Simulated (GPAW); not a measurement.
# CoSi (P2_13) in GPAW: single point with PBE

Aim: the single point of CoSi with PBE.

Program: GPAW 26.7.0. These are calculated values, not measurements. Logs are shortened: lines on timing, memory, paths and dates and some standing lists are left out, and cuts for length are marked. The log counts tension as positive stress, the text compression.

## Step 1: The crystal as given

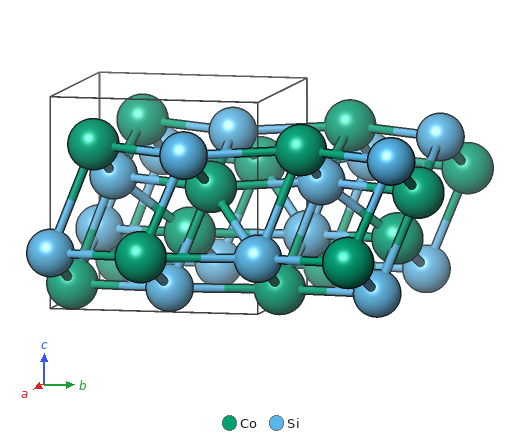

The structure, seen slightly off an axis (cobalt teal, silicon blue).

## Step 2: Single point, PBE, collinear spin, ferromagnetic start

File run.py:

```python
from ase.dft.bandgap import bandgap
from ase.io import read, write
from ase.units import GPa
from gpaw import GPAW, PW

atoms = read('POSCAR')
atoms.set_initial_magnetic_moments([2.0, 2.0, 2.0, 2.0, 0.0, 0.0, 0.0, 0.0])

calc = GPAW(mode=PW(250),
            xc='PBE',
            kpts={'size': (4, 4, 4), 'gamma': True},
            occupations={'name': 'fermi-dirac', 'width': 0.05},
            nbands=51,
            convergence={'density': 1e-05, 'energy': 1e-05},
            maxiter=100,
            txt='gpaw.txt')
atoms.calc = calc
energy = atoms.get_potential_energy()
forces = atoms.get_forces()
stress = atoms.get_stress()
calc.write('gs.gpw')
write('result.traj', atoms)
print(f'Energy: {energy:.6f} eV')
print('Forces (eV/A):')
print(forces.round(4))
print('Stress (GPa):', (stress / GPa).round(3))
print('Moments:', calc.get_magnetic_moments().round(3))
print('Fermi level:', round(calc.get_fermi_level(), 4), 'eV')
print(f'Gap: {bandgap(calc)[0]:.4f} eV, direct: {bandgap(calc, direct=True)[0]:.4f} eV')
```

File POSCAR:

```
CoSi
1.0
    4.4380000000      0.0000000000      0.0000000000
    0.0000000000      4.4380000000      0.0000000000
    0.0000000000      0.0000000000      4.4380000000
Co Si
4 4
Direct
    0.8600000000      0.6400000000      0.3600000000
    0.6400000000      0.3600000000      0.8600000000
    0.3600000000      0.8600000000      0.6400000000
    0.1400000000      0.1400000000      0.1400000000
    0.1570000000      0.3430000000      0.6570000000
    0.3430000000      0.6570000000      0.1570000000
    0.6570000000      0.1570000000      0.3430000000
    0.8430000000      0.8430000000      0.8430000000
```

Potentials or basis: GPAW PAW data sets (gpaw-data 1.2.1), pw.

On the command line:

```bash
OMP_NUM_THREADS=1 python run.py
```

gpaw.txt:

```text
__  _  _
 | _ |_)|_||  |
 |__||  | ||/\| - 26.7.0

Input parameters:
  mode=PW(ecut=250.0),
  convergence={'density': 1e-05, 'energy': 1e-05},
  kpts=MonkhorstPack(size=(4, 4, 4), gamma=True),
  maxiter=100,
  nbands=51,
  occupations=Occupations(name='fermi-dirac', width=0.05),
  xc=XC(name='PBE')

Diagonalizing LCAO Hamiltonian
Converting LCAO to pw mode
    .----------.
   /|        Si|
  / |   Co     |
 *  |    Co    |
 |  Si      Co |
 |  .--Si------.
 | /     Si   /
 |/Co        /
 *----------*

Atoms  # Å, Bohr magnetons
|   | symbol |        x |        y |        z |    initial magnetic moments |
|---|--------|----------|----------|----------|-----------------------------|
| 0 |     Co | 3.816680 | 2.840320 | 1.597680 | ( 0.0000,  0.0000,  2.0000) |
| 1 |     Co | 2.840320 | 1.597680 | 3.816680 | ( 0.0000,  0.0000,  2.0000) |
| 2 |     Co | 1.597680 | 3.816680 | 2.840320 | ( 0.0000,  0.0000,  2.0000) |
| 3 |     Co | 0.621320 | 0.621320 | 0.621320 | ( 0.0000,  0.0000,  2.0000) |
| 4 |     Si | 0.696766 | 1.522234 | 2.915766 | ( 0.0000,  0.0000,  0.0000) |
| 5 |     Si | 1.522234 | 2.915766 | 0.696766 | ( 0.0000,  0.0000,  0.0000) |
| 6 |     Si | 2.915766 | 0.696766 | 1.522234 | ( 0.0000,  0.0000,  0.0000) |
| 7 |     Si | 3.741234 | 3.741234 | 3.741234 | ( 0.0000,  0.0000,  0.0000) |

Unit cell  # Å
| periodic |        x |        y |        z |  lengths |    angles |
|----------|----------|----------|----------|----------|-----------|
|      yes | 4.438000 | 0.000000 | 0.000000 | 4.438000 | 90.000000 |
|      yes | 0.000000 | 4.438000 | 0.000000 | 4.438000 | 90.000000 |
|      yes | 0.000000 | 0.000000 | 4.438000 | 4.438000 | 90.000000 |

Number of symmetries: 3
Symmetry operations  # r_c * U_cc + t_c -> r_c
|   | kind |            matrix            |
|---|------|------------------------------|
| 0 |  E   |  1, 0, 0,  0, 1, 0,  0, 0, 1 |
| 1 |  C3  |  0, 1, 0,  0, 0, 1,  1, 0, 0 |
| 2 |  C3  |  0, 0, 1,  1, 0, 0,  0, 1, 0 |

BZ-sampling:
  Number of BZ points: 64
  Number of IBZ points: 14

  Monkhorst-Pack size: [4, 4, 4]
  Monkhorst-Pack shift: [0.125, 0.125, 0.125]

K-points  # in reciprocal-cell coordinates
|     |                                coordinates |     weight |
|-----|--------------------------------------------|------------|
|   0 | (  0.00000000,   0.00000000,   0.00000000) | 0.01562500 |
|   1 | (  0.25000000,   0.00000000,  -0.25000000) | 0.09375000 |
|   2 | (  0.25000000,   0.00000000,   0.00000000) | 0.09375000 |
|   3 | (  0.25000000,   0.25000000,  -0.25000000) | 0.09375000 |
|   4 | (  0.25000000,   0.25000000,   0.00000000) | 0.09375000 |
|   5 | (  0.25000000,   0.25000000,   0.25000000) | 0.03125000 |
|   6 | (  0.50000000,   0.00000000,   0.00000000) | 0.04687500 |
|   7 | (  0.50000000,   0.00000000,   0.25000000) | 0.09375000 |
|   8 | (  0.50000000,   0.25000000,  -0.25000000) | 0.09375000 |
|   9 | (  0.50000000,   0.25000000,   0.00000000) | 0.09375000 |
| ... |                                            |            |
|  13 | (  0.50000000,   0.50000000,   0.50000000) | 0.01562500 |
[... 87 lines left out ...]
  Good broyden scale: 1.0
  Trust region scale: 1.0
  Backstep threshold: 4.0
  History deletion threshold: 6.0
  Fourier metric: weight=20.0, sigma=0.015

occupation numbers:
  Fermi-Dirac:
    width: 0.0500  # eV

poisson solver:
  ecut: 2000.0  # eV

xc functional:
  name: PBE with 2 nearest neighbor stencil

convergence criteria:
- Maximum integral of absolute [dens]ity change: 1e-05 electrons / valence electron
- Maximum [total energy] change in last 3 cyles: 1e-05 eV / valence electron
- Maximum integral of absolute [eigenst]ate change: 4e-08 eV^2 / valence electron
maximum number of iterations: 100

SCF iterations
|iter     | |      energy | eigst |  dens |  magmom |
|---------|-|-------------|-------|-------|---------|
|iter:   1| |  -53.837360 | +0.30 |       |  +8.0160|
|iter:   2| |  -54.279185 | -1.61 | -0.74 |  +7.7414|
|iter:   3| |  -54.672442 | -2.52 | -0.81 |  +6.2997|
|iter:   4| |  -55.049411 | -2.14 | -0.90 |  +3.8009|
|iter:   5| |  -55.498952 | -2.87 | -1.23 |  +1.6541|
|iter:   6| |  -57.449067 | -2.13 | -1.40 |  -0.0516|
|iter:   7| |  -55.717940 | -1.96 | -1.04 |  -0.3369|
|iter:   8| |  -55.708434 | -3.32 | -1.50 |  -0.1876|
|iter:   9| |  -55.721655 | -3.87 | -1.93 |  -0.1069|
|iter:  10| |  -55.723554 | -4.52 | -2.32 |  -0.0416|
|iter:  11| |  -55.723544 | -5.43 | -2.74 |  -0.0187|
|iter:  12| |  -55.723544c| -6.14 | -3.12 |  -0.0026|
|iter:  13| |  -55.723547c| -7.28 | -3.80 |  -0.0003|
|iter:  14| |  -55.723548c| -7.49c| -4.06 |  +0.0002|
|iter:  15| |  -55.723548c| -8.22c| -4.40 |  +0.0003|
|iter:  16| |  -55.723548c| -7.89c| -4.57 |  -0.0001|
|iter:  17| |  -55.723548c| -8.00c| -4.87 |  -0.0001|
|iter:  18| |  -55.723548c| -8.56c| -5.21c|  -0.0000|

Converged in 18 steps
Energy contributions relative to reference atoms: (reference = -183156.216624)

Energy contributions:
  Kinetic:          38.242237
  Coulomb:         -20.509221
  Zero:              1.350287
  External:          0.000000
  Xc:              -74.799124
  Entropy:          -0.015453
  Spinorbit:         0.000000
  ----------------------------
  Free energy:     -55.731275
  Extrapolated:    -55.723548

dipole moment: (-0.000019, -0.000019, -0.000019)  # |e|*Ang

Total magnetic moment: (0.000000, 0.000000, -0.000020)

Local magnetic moments
|        x |        y |         z |
|----------|----------|-----------|
| 0.000000 | 0.000000 | -0.000001 |  # Co   0
| 0.000000 | 0.000000 | -0.000001 |  # Co   1
| 0.000000 | 0.000000 | -0.000001 |  # Co   2
| 0.000000 | 0.000000 | -0.000004 |  # Co   3
| 0.000000 | 0.000000 | -0.000003 |  # Si   4
| 0.000000 | 0.000000 | -0.000003 |  # Si   5
| 0.000000 | 0.000000 | -0.000003 |  # Si   6
| 0.000000 | 0.000000 | -0.000003 |  # Si   7

Fermi level: 11.836
Eigenvalues  # (at kpt = [0.000, 0.000, 0.000])
| band index |      eig [eV] | occ [0-1] |      eig [eV] | occ [0-1] |
|------------|---------------|-----------|---------------|-----------|
|          0 |        -1.926 |     1.000 |        -1.926 |     1.000 |
|        ... |               |           |               |           |
|         19 |        10.897 |     1.000 |        10.897 |     1.000 |
|         20 |        10.897 |     1.000 |        10.897 |     1.000 |
|         21 |        10.897 |     1.000 |        10.897 |     1.000 |
|         22 |        11.035 |     1.000 |        11.035 |     1.000 |
|         23 |        11.035 |     1.000 |        11.035 |     1.000 |
|         24 |        11.808 |     0.637 |        11.808 |     0.637 |
[... 8 lines left out ...]
|         33 |        15.325 |     0.000 |        15.325 |     0.000 |
|         34 |        15.325 |     0.000 |        15.325 |     0.000 |
|        ... |               |           |               |           |
|         50 |        28.889 |     0.000 |        28.889 |     0.000 |

No gap
No difference between direct/indirect transitions

Forces  # eV/Ang
|        x |        y |        z |
|----------|----------|----------|
| -0.20799 |  0.20799 | -0.20797 |  # Co   0
|  0.20799 | -0.20797 | -0.20799 |  # Co   1
| -0.20797 | -0.20799 |  0.20799 |  # Co   2
|  0.20798 |  0.20798 |  0.20798 |  # Co   3
|  0.01472 | -0.01472 |  0.01472 |  # Si   4
| -0.01472 |  0.01472 |  0.01472 |  # Si   5
|  0.01472 |  0.01472 | -0.01472 |  # Si   6
| -0.01472 | -0.01472 | -0.01472 |  # Si   7

Stress tensor  # eV/Ang^3
|         x |         y |         z |
|-----------|-----------|-----------|
|  0.209768 | -0.000000 | -0.000000 |
| -0.000000 |  0.209768 | -0.000000 |
| -0.000000 | -0.000000 |  0.209768 |

# Writing to gs.gpw (mode='')
```

Run time: 42 s. Hardware: 1 thread of Intel Xeon Platinum 8488C (Sapphire Rapids), shared host; peak memory 0.17 GiB.

The run converged, but some of its settings lie outside the range that counts as converged, so its numbers aren't taken as properties of the crystal.

Results:

* Free energy: -55.7313 eV
* Pressure: -33.6 GPa
* Largest force: 0.360 eV/Å
* Band gap on the k mesh: none (metal or under the smearing width)
* Net moment: 0.00 μB per cell

Caveat: the cutoff is short for stress and forces, so pressures can be off by a GPa or more; the starting moments collapsed, and a magnetic state may lie lower; a pressure of tens of GPa on the cell as given is suspect, and the run, the potentials or the cell itself is likely at fault.
